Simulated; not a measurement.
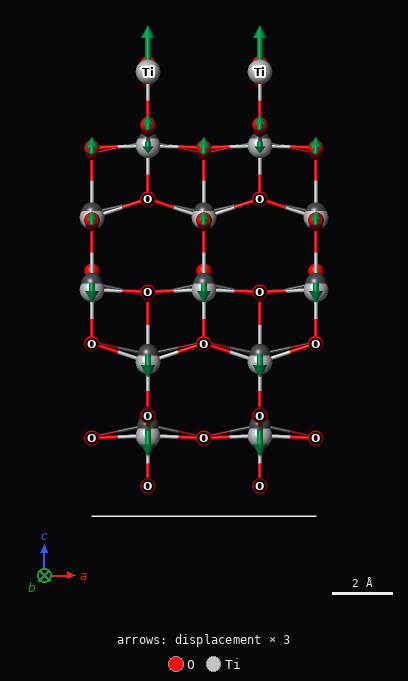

This is a relaxation of a slab of composition TiO2 (cut from the I4_1/amd phase). The starting structure is drawn faded, the final one solid; green arrows show the displacements, magnified 3 times.

Style: ball-and-stick. Shown: the 2 × 1 repeat of the cell, outlined in the plane, without the vacuum (origin shifted), along the b axis.

Case: (0 0 1) slab, atoms relaxed. The slab is the (0 0 1) face of TiO2.

Level of theory: DFT PBEsol, scalar-relativistic, plane waves, PAW. Settings: plane-wave cutoff 420 eV; k-point mesh 7 × 7 × 1; occupations gaussian; smearing width 0.05 eV; no spin polarisation; dipole correction; atoms relaxed in a fixed cell; force threshold 0.02 eV/Å; at most 60 steps.

Q: Atoms of which element are displaced furthest, and by how much?

A: Oxygen: up to 0.65 Å, against 0.36 Å for titanium.

Q: What did the optimiser do to the structure, and how much energy did it gain?

A: Over 11 geometry steps the energy falls by 1.746 eV per cell of the calculation. The largest force component goes from 3.2 to 0.0046 eV/Å. An O atom moves most relative to the structure's centre: 0.65 Å along the normal (+c). By element the largest moves are O 0.65 Å, Ti 0.36 Å. The lattice vectors keep their values. Among the contacts that change: O–Ti 1.982 → 2.762 Å, O–Ti 1.982 → 2.425 Å, O–Ti 1.982 → 2.355 Å, O–Ti 1.982 → 1.704 Å. Near contacts open, among them: O–Ti (1.98 → 2.76 Å). Among the angles between lasting bonds that change: Ti–O–Ti 155.8° → 176.5°, O–Ti–O 155.8° → 176.5°, O–Ti–O 77.9° → 98.3°. Cost: 14 min on 2 threads of Arm Neoverse V1, with other jobs on the host, peak memory 1 GiB.
